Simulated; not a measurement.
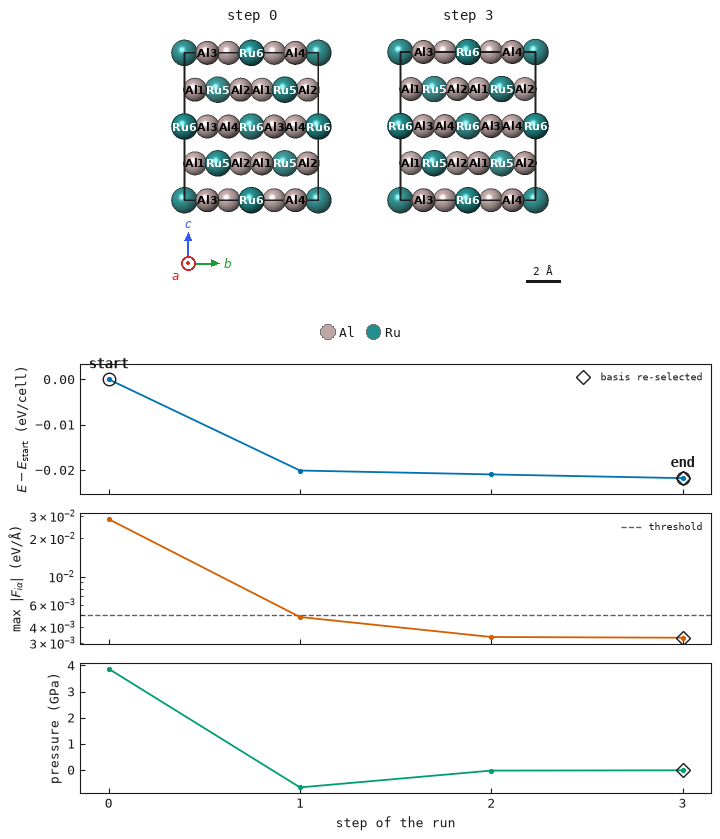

First and last geometry of a relaxation of solid Al2Ru (set up in Fddd), with the history of the run. A spheres-only model of the conventional cell (4 times the calculation's cell), seen along the a axis. Lengths and directions refer to the drawn axes.

Level of theory: DFT PBE, scalar-relativistic, plane waves, PAW.

Input
```yaml
crystal:
  lattice:
    - [0.0, 3.9898374997, 4.3915250777]
    - [2.3524746913, 0.0, 4.3915250777]
    - [2.3524746913, 3.9898374997, 0.0]
  atoms:
    - { symbol: Al, position: [0.07906103, 0.42093897, 0.07906103] }
    - { symbol: Al, position: [0.42093897, 0.07906103, 0.42093897] }
    - { symbol: Al, position: [0.17093897, 0.82906103, 0.17093897] }
    - { symbol: Al, position: [0.82906103, 0.17093897, 0.82906103] }
    - { symbol: Ru, position: [0.75, 0.75, 0.75] }
    - { symbol: Ru, position: [0.5, 0.5, 0.5] }
basis:
  ecutwfc: 420
kpoints:
  mp_grid: { grid: [10, 10, 10] }
hamiltonian:
  xc: pbe
scf:
  occupations: { method: gaussian, width: 0.01 }
output:
  forces: true
  stress: true
  eigenvalues: true
relax:
  adjacent_minimum: "off"
  f_tol: 0.005
  max_steps: 80
  cell: { stress_tol: 0.05 }
```

Launched with:
```bash
dft run input.yaml --threads 1 --pin off --max-ram 2560MiB --backend cpu --events-out ev --progress --plain --runs-dir out
```

Question: Did the run converge, and what did it change?

Answer: It converged. The atoms keep their places relative to the cell (all moves are under 0.005 Å). The drawn cell changes as follows: a 4.705 → 4.738 Å (+0.7 %), b 7.980 → 8.053 Å (+0.9 %), c 8.783 → 8.835 Å (+0.6 %); the volume changes by +2.2 %. Near-neighbour distances that change, for instance: Al1–Al2 2.728 → 2.754 Å, Al1–Ru5 2.626 → 2.649 Å, Al1–Ru5 (another image) 2.719 → 2.740 Å, Al1–Al2 (another image) 2.669 → 2.689 Å. The space group stays Fddd (No. 70). The energy falls by 21.8 meV per cell of the calculation in 2 accepted moves (3 points after the start). The largest force component goes from 0.028 to 0.0033 eV/Å. Pressure: 3.87 GPa at the start and −0.01 GPa at the end. The SCF was repeated once at an unchanged geometry on a basis and grid sized afresh for the cell, which shifted the energy by 0.8 meV per cell of the calculation at most.

```
step  E − E(0), meV/atom  largest force component, eV/Å  pressure, GPa  volume, Å³/atom                      note
   0                0.00                         0.0283           3.87           13.740                          
   1               -3.35                         0.0048          -0.67           14.101                          
   2               -3.49                         0.0033          -0.02           14.046                          
   3               -3.63                         0.0033          -0.01           14.046  same geometry, new basis
```
